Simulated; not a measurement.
MgCdTe$_{2}$ and related structures: several calculations on one system

**1. Relaxation**

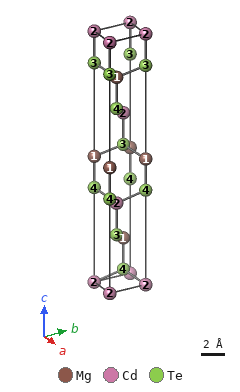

Starting structure of a crystal of MgCdTe$_{2}$ (set up in R3m). The picture is a ball-and-stick view of the conventional cell (3 times the calculation's cell), seen slightly off an axis. Lengths and directions refer to the drawn axes.

Theory: DFT PBEsol, scalar-relativistic, plane waves, PAW.

Input
```yaml
crystal:
  lattice:
    - [2.3055946657, 1.3311357009, 7.5066054344]
    - [-2.3055946657, 1.3311357009, 7.5066054344]
    - [0.0, -2.6622714018, 7.5066054344]
  atoms:
    - { symbol: Mg, position: [0.50081953, 0.50081953, 0.50081953] }
    - { symbol: Cd, position: [0.99949419, 0.99949419, 0.99949419] }
    - { symbol: Te, position: [0.87339102, 0.87339102, 0.87339102] }
    - { symbol: Te, position: [0.37629626, 0.37629626, 0.37629626] }
basis:
  ecutwfc: 420
kpoints:
  mp_grid: { grid: [6, 6, 6] }
hamiltonian:
  xc: pbesol
scf:
  occupations: { method: gaussian, width: 0.02 }
output:
  forces: true
  stress: true
  eigenvalues: true
  write_density: true
  write_potential: true
  elf: true
  volumetric_format: npy
relax:
  adjacent_minimum: "off"
  f_tol: 0.005
  max_steps: 80
  cell: { stress_tol: 0.05 }
```

Launched with:
```bash
dft run input.yaml --threads 4 --pin off --max-ram 9216MiB --backend cpu --events-out ev --progress --plain --runs-dir out
```

Where does the relaxation end?

The largest move relative to the cell is that of Te4, 0.012 Å along −c. By element the largest moves are Te 0.012 Å, Cd 0.004 Å, Mg 0.001 Å. The volume changes by −2.3 %, with a = b 4.611 → 4.578 Å (−0.7 %), c 22.520 → 22.328 Å (−0.9 %). Near-neighbour distances that change, for instance: Cd2–Te3 2.840 → 2.810 Å, Mg1–Te3 2.805 → 2.788 Å, Mg1–Te4 2.804 → 2.791 Å. The space group stays R3m (No. 160). The energy falls by 2.4 meV per atom in 3 accepted moves (4 points after the start). Largest force component: 0.088 eV/Å at the start, 0.004 eV/Å at the end. The pressure goes from −0.88 to −0.01 GPa. At 1 point the geometry stayed and the basis and grid were re-selected for the new cell (energy shift of 0.1 meV per atom at most each time). The run took 28 s on 4 threads of Arm Neoverse V1, on a shared host, peak memory 0.52 GiB.

History of the run:

```csv
step,"E − E(0), meV/atom","largest force component, eV/Å","pressure, GPa","volume, Å³/atom",note
0,0.00,0.0882,-0.88,34.557,
1,-1.41,0.1462,0.48,33.393,
2,-2.47,0.0537,0.06,33.696,
3,-2.55,0.0040,-0.01,33.766,
4,-2.45,0.0040,-0.01,33.766,"same geometry, new basis"
```

After the run, drawn alike:

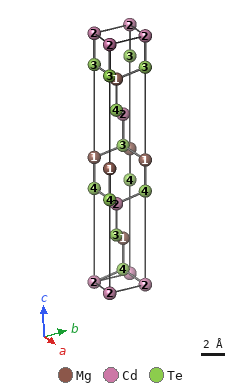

**2. Relaxation**

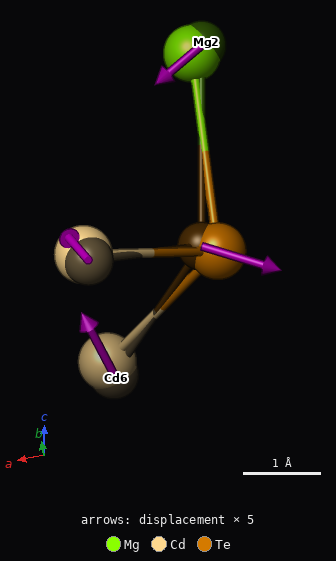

A relaxation of a defect cell of composition Mg₄Cd₃Te₈ (cell charge −2). The starting structure is drawn faded, the final one solid; purple arrows show the displacements, magnified 5 times.

Style: ball-and-stick. Shown: the atoms within 4.2 Å of the atom that moves most (axes of the conventional cell (3 times the calculation's cell)), from a free direction. Lengths and directions refer to the drawn axes.

Case: Cd vacancy, atoms relaxed.

Method: DFT PBEsol, scalar-relativistic, plane waves, PAW. Settings: plane-wave cutoff 420 eV; k-point mesh 3 × 3 × 3; occupations gaussian; smearing width 0.05 eV; no spin polarisation; atoms relaxed in a fixed cell; force threshold 0.02 eV/Å; at most 50 steps.

Question: What did the optimiser do to the structure, and how much energy did it gain?

Answer: Over 3 geometry steps the energy falls by 0.601 eV per cell of the calculation. The largest force component goes from 0.64 to 0.018 eV/Å. The largest moves, 0.22 Å, are those of Te atoms. Largest moves by element: Te 0.22 Å, Cd 0.20 Å, Mg 0.17 Å. The lattice vectors keep their values. Some distances before and after: Cd–Te 2.810 → 2.794 Å, Mg–Te 2.791 → 2.776 Å. Bond angles that change, for instance: Mg–Te–Cd 109.9° → 101.4°, Cd–Te–Cd 109.1° → 101.0°. Cost: 83 s on 4 threads of Arm Neoverse V1, on a shared host, peak memory 1.8 GiB.

Limits of the set-up: the cell is charged, on a uniform background, and energies carry no finite-size correction.

**3. Vacancy jump**

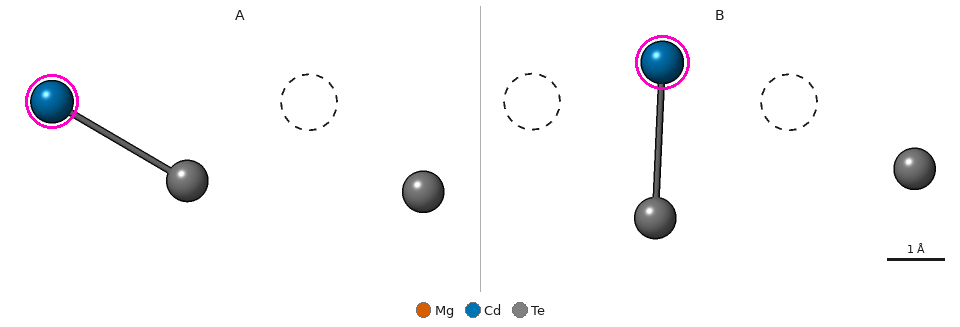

A vacancy jump of cadmium in MgCdTe$_{2}$ (R3m phase), in a cell of charge −2 (on a uniform background) with 15 atoms, whose images lie 9.1 Å apart. One frame is the relaxed vacancy; in the other the neighbouring Cd atom (ringed) was set half-way along its jump of 4.58 Å and all atoms were relaxed in the symmetry of that start. Dashed circles mark empty sites. Style: ball-and-stick. Shown: the slice 3.8 Å thick through the jump, out to 4.7 Å from its middle, across the jump.

Method: DFT PBEsol, scalar-relativistic, plane waves, PAW. (plane-wave cutoff 420 eV; k-point mesh 3 × 3 × 3; occupations gaussian; smearing width 0.05 eV; no spin polarisation; atoms relaxed in a fixed cell; force threshold 0.02 eV/Å).

Q: What does the half-way point cost?

A: Frame B is the half-way start after relaxation. It lies 1.21 eV above the relaxed vacancy. The atom stays half-way, bowed 0.59 Å off the straight line. The symmetry of the start was kept and can hold it there, so for a path with one hump at the middle this is the barrier or an upper bound to it. There it has 5 Te as nearest neighbours, the closest at 2.78 Å. The gap on the mesh is 1.25 eV with the relaxed vacancy and 0.06 eV half-way.

Limits of the set-up: the cell is charged, on a uniform background, and energies carry no finite-size correction.
